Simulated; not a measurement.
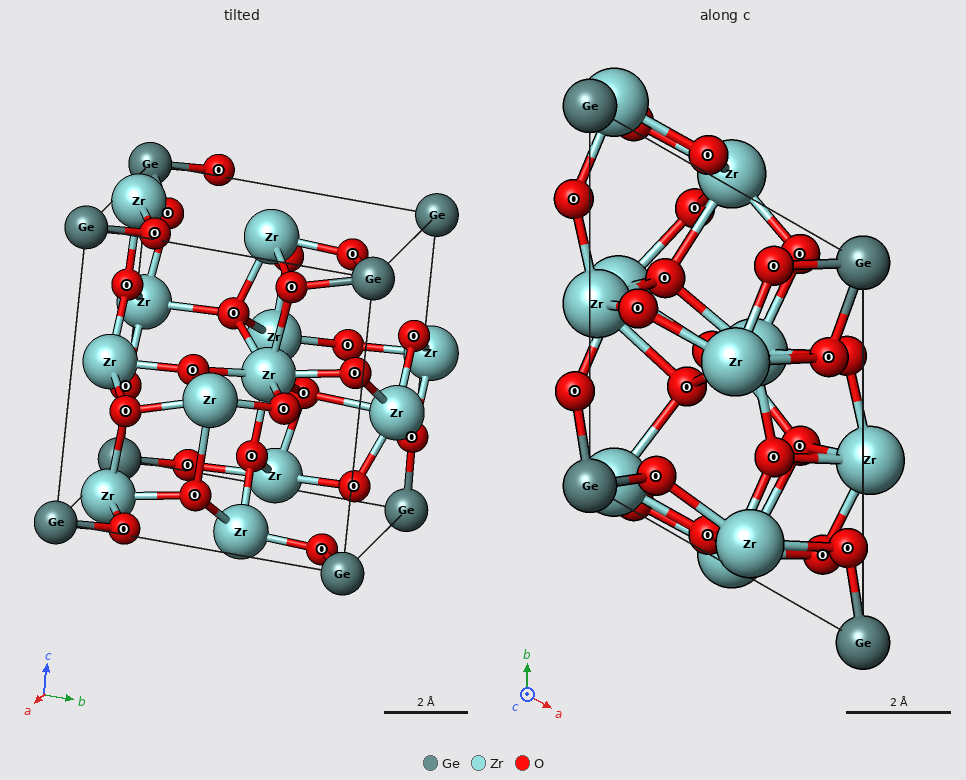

The structure above is drawn in ball-and-stick style and viewed slightly off an axis and along the c axis. The wireframe shows the simulation cell. Cell: a = 6.817 Å, b = 7.376 Å, c = 7.376 Å, α = 90.58°, β = 116.25°, γ = 116.25°.

- This is Zr7GeO16.
- The atoms as placed leave only P1.
- Cell content 7 Zr, 1 Ge, 16 O; Z = 1.

Starting structure: a structure listed in the Materials Project, repeated into a supercell with a point defect put in. The atoms were relaxed in a fixed cell with DFT PBE, scalar-relativistic, plane waves, PAW.

The PBE relaxation behind this (24 atoms in its input) took 22 s of wall time on 8 threads of Arm Neoverse V2, with a peak memory of 0.87 GiB. The host was shared with other jobs. The program was a development build.
